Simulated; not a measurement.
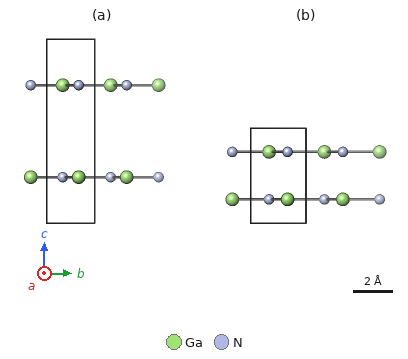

The structure of a crystal of GaN (a generated structure, set up in P6_3/mmc) (coarse preliminary run) before (left) and after (right) a relaxation, at one scale.

A ball-and-stick model of the cell of the calculation, repeated 1 × 2 × 1 with one cell outlined, seen along the a axis.

Case: B → Ga on all its sites, cell and atoms relaxed.

Computed with DFT PBE, scalar-relativistic, plane waves, PAW. Settings: plane-wave cutoff 420 eV; k-point mesh 12 × 12 × 2; occupations gaussian; smearing width 0.1 eV; no spin polarisation; cell and atoms relaxed; force threshold 0.05 eV/Å; at most 60 steps.

Q: What changed between the two?

A: The atoms keep their places relative to the cell (all moves are under 0.005 Å). The drawn cell changes as follows: a = b 2.878 → 3.317 Å (+15.2 %), c 9.559 → 4.933 Å (−48.4 %); the volume changes by −31.5 %. Among the contacts that change: Ga–N 1.662 → 1.915 Å. The space group stays P6_3/mmc (No. 194). Over 16 accepted moves (18 points after the start) the energy falls by 958 meV per atom. All forces vanish by symmetry, so only the cell relaxes. The pressure goes from 53.80 to 0.06 GPa. At 2 points the geometry stayed and the basis and grid were re-selected for the new cell (energy shift of 18.1 meV per atom at most each time). The run took 70 s on 1 thread of AMD EPYC 7R43 64-Core Processor (Zen 3), on a shared host, peak memory 0.41 GiB.
